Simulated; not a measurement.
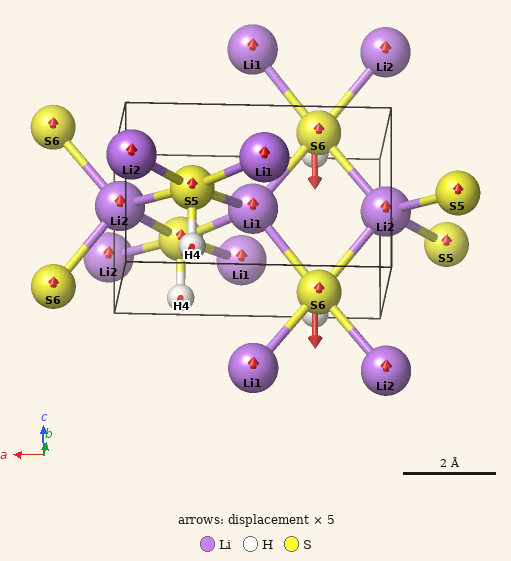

This is a relaxation of a crystal of LiHS (set up in Ama2). The starting structure is drawn; red arrows show the displacements (the part carried along by the change of the cell is left out), magnified 5 times.

Style: ball-and-stick. Shown: the cell of the calculation, from a free direction.

Case: volume × 0.88, shape and atoms relaxed.

These are results of an electronic-structure code, DFT PBEsol, scalar-relativistic, plane waves, PAW, not measurements.

Input file:
```yaml
crystal:
  lattice:
    - [5.851554169, 0.0, 0.0]
    - [0.0, 2.6540800951, 2.5872168271]
    - [0.0, -2.6540800951, 2.5872168271]
  atoms:
    - { symbol: Li, position: [0.5, 0.5090311767, 0.5090311767] }
    - { symbol: Li, position: [0.0, 0.5090311767, 0.5090311767] }
    - { symbol: H, position: [0.25, 0.1092868321, 0.9876040701] }
    - { symbol: H, position: [0.75, 0.9876040701, 0.1092868321] }
    - { symbol: S, position: [0.75, 1.0066307711, 0.4724159731] }
    - { symbol: S, position: [0.25, 0.4724159731, 1.0066307711] }
basis:
  ecutwfc: 420
kpoints:
  mp_grid: { grid: [4, 6, 6] }
hamiltonian:
  xc: pbesol
scf:
  occupations: { method: gaussian, width: 0.02 }
output:
  forces: true
  stress: true
  eigenvalues: true
relax:
  adjacent_minimum: "off"
  f_tol: 0.01
  max_steps: 30
  cell: { stress_tol: 0.1, fix: [volume] }
```

Launched with:
```bash
dft run input.yaml --threads 1 --pin off --max-ram 2560MiB --backend cpu --events-out ev --progress --plain --runs-dir out
```

Q: Atoms of which element are displaced furthest, and by how much?

A: Hydrogen: up to 0.17 Å, against 0.06 Å for lithium.

Q: What did the optimiser do to the structure, and how much energy did it gain?

A: After 7 accepted moves (9 points after the start) the energy has fallen by 2.0 meV per atom. Largest force component: 0.27 eV/Å at the start, 0.0041 eV/Å at the end. The pressure goes from 4.47 to 3.54 GPa. The line search rejected the trial step at point 4 of the run, counted from 0. The SCF was repeated once at an unchanged geometry on a basis and grid sized afresh for the cell, which shifted the energy by 0.1 meV per atom at most. The largest moves relative to the cell, 0.17 Å, are those of H3 and H4. H3 goes along −c. By element the largest moves are H 0.17 Å, Li 0.06 Å, S 0.05 Å. The drawn cell changes at constant volume: a 5.852 → 5.925 Å (+1.2 %), b = c 3.706 → 3.697 Å (−0.3 %), α 91.5° → 97.0°. Among the contacts that change: H3–S6 1.346 → 1.363 Å, Li1–S5 2.361 → 2.375 Å. Bond angles that change, for instance: S5–Li1–S6 119.3° → 123.6°, S5–Li1–S6 107.9° → 111.9°, S5–Li1–S6 111.5° → 108.4°. The space group stays Ama2 (No. 40).

Time and hardware: the PBEsol fixed-volume relaxation behind this (6 atoms in its input) took 26 s on one thread of Intel Xeon 6975P-C (Granite Rapids), with a peak memory of 0.42 GiB. The host was shared, so the time is rough. The program was a development build.
